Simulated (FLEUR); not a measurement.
**Energy of WSi₂ along an even scaling of the cell**

System: WSi₂ (3 atoms in the cell).
Method: Kohn-Sham DFT of a periodic cell, PBEsol, all-electron, no spin polarisation (FLEUR MaX-R8.1 (later development tree)).

The 7 runs differ only in the geometry, by an even scaling of the cell at fixed fractional positions. The structure derives from an entry of the Crystallography Open Database.

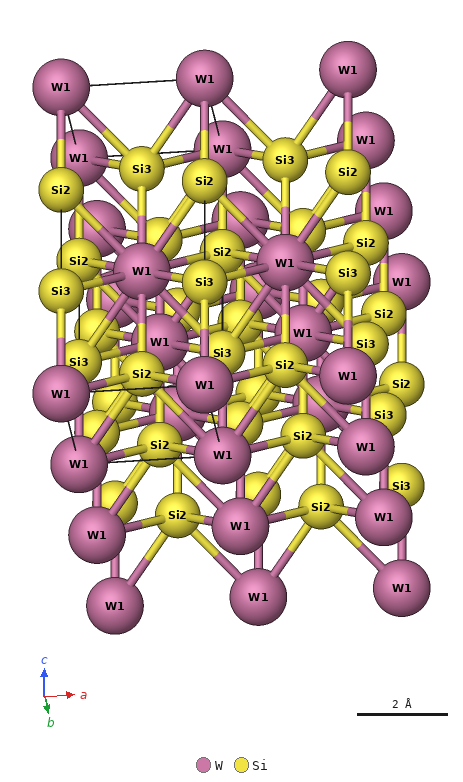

Figure 1. The structure of run 4 (ball-and-stick view of the cell 2 times as large as that of the calculation, set on its symmetry axes, repeated 2 × 3 × 1, seen at an oblique angle; atoms are numbered from 1 in the order of the input). An atom can appear more than once, as a periodic image.

### Input of run 4
```
<?xml version="1.0" encoding="UTF-8" standalone="no"?>
<fleurInput fleurInputVersion="0.39">
   <comment>
      Si2W                                                                                                
   </comment>
   <calculationSetup>
      <cutoffs Kmax="4.45" Gmax="13.8" GmaxXC="13.8" numbands="0"/>
      <scfLoop itmax="60" minDistance="0.00001" maxIterBroyd="15" imix="Anderson" alpha="0.05" precondParam="0.0" spinf="2.0" sdNocoIR="T"/>
      <coreElectrons ctail="T" frcor="F" kcrel="0" coretail_lmax="0"/>
      <xcFunctional name="PBEs" relativisticCorrections="F"/>
      <magnetism jspins="1"/>
      <soc l_soc="F" theta="0.0" phi="0.0" spav="F"/>
      <expertModes spex="0" secvar="F"/>
      <geometryOptimization l_f="T" forcealpha="1.0" forcemix="BFGS" epsdisp="0.0005" epsforce="0.0002"/>
      <ldaU l_linMix="F" mixParam="0.05" spinf="1.0"/>
   </calculationSetup>
   <cell>
      <bzIntegration valenceElectrons="52.0" mode="hist" fermiSmearingEnergy="0.00183747">
         <kPointListSelection listName="default-1"/>
         <!-- k-points included here -->
         <xi:include xmlns:xi="http://www.w3.org/2001/XInclude" href="kpts.xml"> </xi:include>
      </bzIntegration>
      <!-- symmetry operations included here -->
      <xi:include xmlns:xi="http://www.w3.org/2001/XInclude" href="sym.xml"> </xi:include>
      <bulkLattice scale="1.0">
         <bravaisMatrix>
            <row-1>   -3.0366009096197399     3.0366009096197399     7.3981832915027699</row-1>
            <row-2>    3.0366009096197399    -3.0366009096197399     7.3981832915027699</row-2>
            <row-3>    3.0366009096197399     3.0366009096197399    -7.3981832915027699</row-3>
         </bravaisMatrix>
      </bulkLattice>
   </cell>
   <atomSpecies>
      <species name="Tungsten (W)" element="W" atomicNumber="74">
         <mtSphere radius="2.24" gridPoints="763" logIncrement="0.017"/>
         <atomicCutoffs lmax="9" lnonsphr="9"/>
         <electronConfig flipSpins="F">
            <coreConfig>(1s1/2) (2s1/2) (2p1/2) (2p3/2) (3s1/2) (3p1/2) (3p3/2) (4s1/2) (3d3/2) (3d5/2) (4p1/2) (4p3/2) (4d3/2) (4d5/2)</coreConfig>
            <valenceConfig>(5s1/2) (5p1/2) (5p3/2) (6s1/2) (4f5/2) (4f7/2) (5d3/2) (5d5/2)</valenceConfig>
            <stateOccupation state="(5d3/2)" spinUp="0.800000" spinDown="0.800000"/>
            <stateOccupation state="(5d5/2)" spinUp="1.200000" spinDown="1.200000"/>
         </electronConfig>
         <energyParameters s="6" p="6" d="5" f="4"/>
         <lo type="SCLO" l="0" n="5" eDeriv="0"/>
         <lo type="SCLO" l="1" n="5" eDeriv="0"/>
         <lo type="SCLO" l="2" n="5" eDeriv="2"/>
         <lo type="SCLO" l="3" n="4" eDeriv="2"/>
      </species>
      <species name="Silicon (Si)" element="Si" atomicNumber="14">
         <mtSphere radius="2.2" gridPoints="751" logIncrement="0.015"/>
         <atomicCutoffs lmax="9" lnonsphr="9"/>
         <electronConfig flipSpins="F">
            <coreConfig>(1s1/2)</coreConfig>
            <valenceConfig>(2s1/2) (2p1/2) (2p3/2) (3s1/2) (3p1/2) (3p3/2)</valenceConfig>
            <stateOccupation state="(3p1/2)" spinUp="0.333333" spinDown="0.333333"/>
            <stateOccupation state="(3p3/2)" spinUp="0.666667" spinDown="0.666667"/>
         </electronConfig>
         <energyParameters s="3" p="3" d="3" f="4"/>
         <lo type="SCLO" l="0" n="2" eDeriv="0"/>
         <lo type="SCLO" l="1" n="2" eDeriv="0"/>
         <lo type="SCLO" l="2" n="3" eDeriv="2"/>
         <lo type="SCLO" l="3" n="4" eDeriv="2"/>
      </species>
   </atomSpecies>
   <atomGroups>
      <atomGroup species="Tungsten (W)">
         <relPos label="                   1">.0000000000 .0000000000 .0000000000</relPos>
         <force calculate="T" relaxXYZ="TTT"/>
      </atomGroup>
      <atomGroup species="Silicon (Si)">
         <relPos label="                   2">-.3347000000 -.3347000000 .0000000000</relPos>
         <relPos label="                   3">.3347000000 .3347000000 .0000000000</relPos>
         <force calculate="T" relaxXYZ="TTT"/>
      </atomGroup>
   </atomGroups>
   <output dos="F" band="F" slice="F">
      <checks vchk="F" cdinf="F"/>
      <bandDOS minEnergy="-.5*Htr" maxEnergy="0.5*Htr" sigma="0.015" storeEVData="T"/>
      <vacuumDOS vacdos="F" integ="F" star="F" nstars="0" locx1="0.0" locy1="0.0" locx2="0.0" locy2="0.0" nstm="0" tworkf="0.0"/>
      <unfoldingBand unfoldBand="F" supercellX="1" supercellY="1" supercellZ="1"/>
      <plotting iplot="0" polar="F">
         <plot TwoD="T" vec1="  1.0  0.0  0.0" vec2="  0.0  1.0  0.0" vec3="  0.0  0.0  1.0" zero="  0.0  0.0  0.0" file="plot"/>
      </plotting>
      <chargeDensitySlicing numkpt="0" minEigenval="0.0" maxEigenval="0.0" nnne="0" pallst="F"/>
      <specialOutput eonly="F"/>
      <moessbauerParams electricFieldGradient="T" isomerShift="T" coreHyperfine="T" valenceHyperfine="T"/>
      <magneticCircularDichroism mcd="F" energyLo="-10.0" energyUp="0.0"/>
   </output>
  <!-- We include the file relax.xml here to enable relaxations (see documentation) -->
  <xi:include xmlns:xi="http://www.w3.org/2001/XInclude" href="relax.xml"> <xi:fallback/> </xi:include>
</fleurInput>
```

Command:
```bash
inpgen -f crystal.txt -profile fastHighL; fleur_MPI
```

Run 6 has the same physical settings and fractional positions; its lattice vectors (Å) are:
```
  -1.628046    1.628046    3.966468
   1.628046   -1.628046    3.966468
   1.628046    1.628046   -3.966468
```

### Results, with one run withheld

```tsv
run	volume per atom (Å³)	free energy per atom, from the lowest run given (meV)
1	12.670	28.56
2	12.939	9.91
3	13.209	0.71
4	13.479	0.00
5	13.748	6.90
6	14.018	?
7	14.287	40.50
```

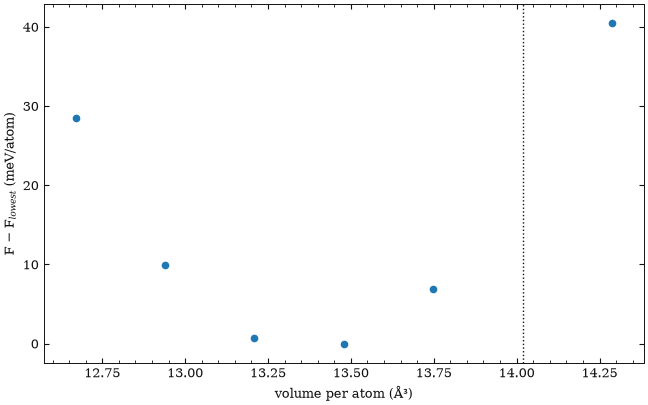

Figure 2. Free energy per atom of the runs given; the dotted line marks run 6.

Estimate the energy of run 6 from the others.

A cubic polynomial in V^(−2/3) (the Birch–Murnaghan form), fitted to the 6 runs given, misses them by at most 0.01 meV per atom. With x = V^(−2/3) − 0.17751 Å⁻², it reads F = −0.68281 − 59.012 x + 6.9837e+05 x² + 7.9203e+05 x³ (meV per atom). At run 6 it gives 20.67 meV per atom, and the run itself gives 20.62. The fit has its minimum at 13.366 Å³ per atom, where V d²F/dV² gives 235 GPa. Cell shape and fractional positions are held, so this is the stiffness under even scaling; the relaxed bulk modulus wasn't computed.

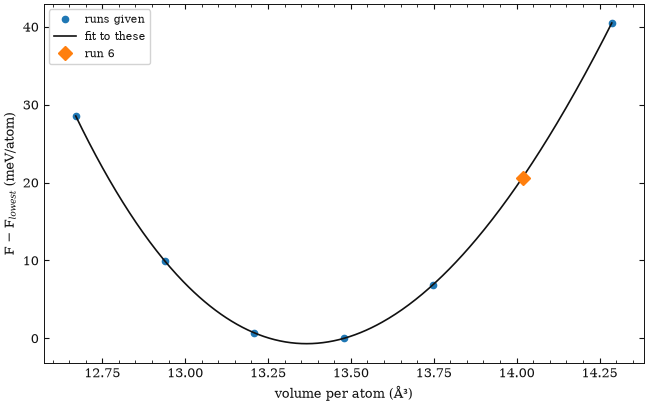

Figure 3. The fit and the withheld run.

### Output (run 6)
```
Welcome to FLEUR        (www.flapw.de)
      MaX-Release 8.1          (www.max-centre.eu)

 ========== k-point set info ==========
 Selected k-point list: default-1
 k-point list type: mesh
 12 x 12 x 12
 Number of k points: 163

 ------------Calculation Setup---------------------------
 Number of MPI-tasks      :            1
 Number of PE/node        :            1
 Number of OMP-threads    :            1
 Most efficient MPI parallelization for:
           1         163
 Additional eigenvalue parallelization possible
 Number of basis functions:          531
 Approximate size of matrices (H+S) per k-point:         0.004 GB
 --------------------------------------------------------

 Iteration:     1   Distance:      10.03365155 me/bohr^3

 Iteration:     2   Distance:       9.26246216 me/bohr^3

 Iteration:     3   Distance:       4.20637077 me/bohr^3

 Iteration:     4   Distance:       1.17798565 me/bohr^3

 Iteration:     5   Distance:       1.03849592 me/bohr^3

 Iteration:     6   Distance:       0.54769490 me/bohr^3

 Iteration:     7   Distance:       0.10178768 me/bohr^3

 Iteration:     8   Distance:       0.09404555 me/bohr^3

 Iteration:     9   Distance:       0.02371228 me/bohr^3

 Iteration:    10   Distance:       0.00460314 me/bohr^3

 Iteration:    11   Distance:       0.00379027 me/bohr^3

 Iteration:    12   Distance:       0.00088024 me/bohr^3

 Iteration:    13   Distance:       0.00042722 me/bohr^3

 Iteration:    14   Distance:       0.00005792 me/bohr^3

 Iteration:    15   Distance:       0.00000442 me/bohr^3

 ********************************************************************
 Run finished successfully
 Stop message:
   all done
 ********************************************************************
```

Notes: Spin–orbit coupling is left out, which matters for W.

Wall times with 3 atoms in the input: PBEsol equation of state (6 runs), 2.4 to 2.9 min each; PBEsol single point, 5.1 min. They ran on one thread of Intel Xeon 6975P-C (Granite Rapids). Each time covers all that its run computed. The hosts were shared with other jobs, which can slow a run.
